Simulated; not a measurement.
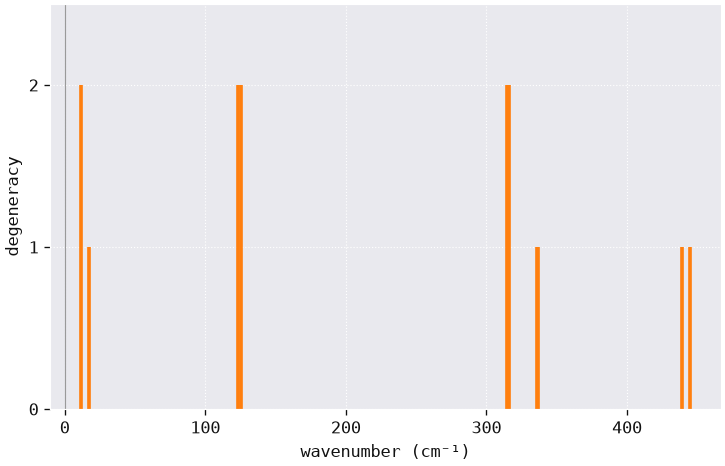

The picture above shows the zone-centre optical phonon frequencies (the three acoustic modes are left out).

Method: harmonic phonon frequencies at the zone centre with atoms at rest in the given cell, without the long-range term of polar modes, the three translations left out, imaginary frequencies are negative; plane waves with PAW datasets, Γ-centred k mesh. Level: PBE, no spin polarisation.

### For which of these solids was it computed?
A. GeS₂, P4_2/nmc (No. 137), 26.2 Å³/atom
B. Ti, P6_3/mmc (No. 194), 17.1 Å³/atom
C. TaN, P-6m2 (No. 187), 10.7 Å³/atom

A, GeS₂: modes from 11.4 to 444.9 cm⁻¹. The others give: Ti, modes from 113.9 to 207.6 cm⁻¹; TaN, modes from 528.4 to 555.1 cm⁻¹.

For GeS₂, limits of the calculation: response not fully shown to be converged on the k mesh; weakly bound, no dispersion correction.

For TaN, limits of the calculation: metal sensitive to the k mesh.

For Ti, limits of the calculation: metal sensitive to the k mesh.

Cost: 3 timed runs behind this (PBE phonon) took 58 s to 3.5 min of wall time each, on 1 to 2 threads of various Intel Xeon processors. The hosts were shared, and the program was a development build.
